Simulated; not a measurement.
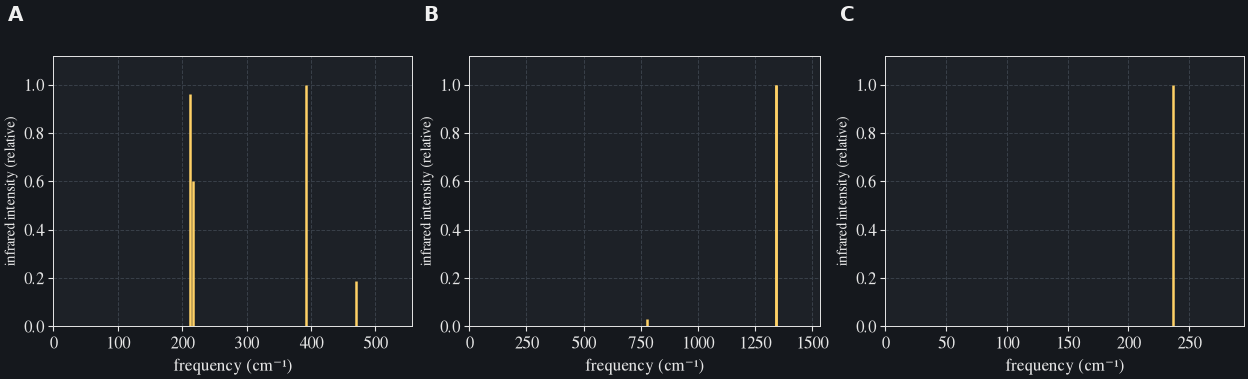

Each panel shows the infrared spectrum of the zone-centre phonons for one of these solids: BN, Fmm2 (No. 42), 11.8 Å³/atom; HfO₂, Fm-3m (No. 225), 10.8 Å³/atom; YOF, R-3m (No. 166), 13.4 Å³/atom.

Calculation: infrared-active and silent optical phonons at the zone centre of an insulator with atoms at rest in the given cell, intensity summed over the level, zero macroscopic field, imaginary frequencies are negative; PAW. Level: PBE, no spin polarisation.

Match the panels to the solids.

A is YOF (strongest line at 391.8, highest clear line at 470.4 cm⁻¹); B is BN (strongest line at 1342.3, highest clear line at 1342.3 cm⁻¹); C is HfO₂ (strongest line at 236.7, highest clear line at 236.7 cm⁻¹).

For BN, limits of the calculation: symmetry narrowed by fft grid; weakly bound, no dispersion correction.

Timing: 3 timed runs behind this (PBE phonon) took 23 to 65 s of wall time each, on 1 to 2 threads of AMD EPYC 9R45 (Zen 5) or Intel Xeon Platinum 8488C (Sapphire Rapids). The hosts were shared, so the times are rough. The program was a development build.
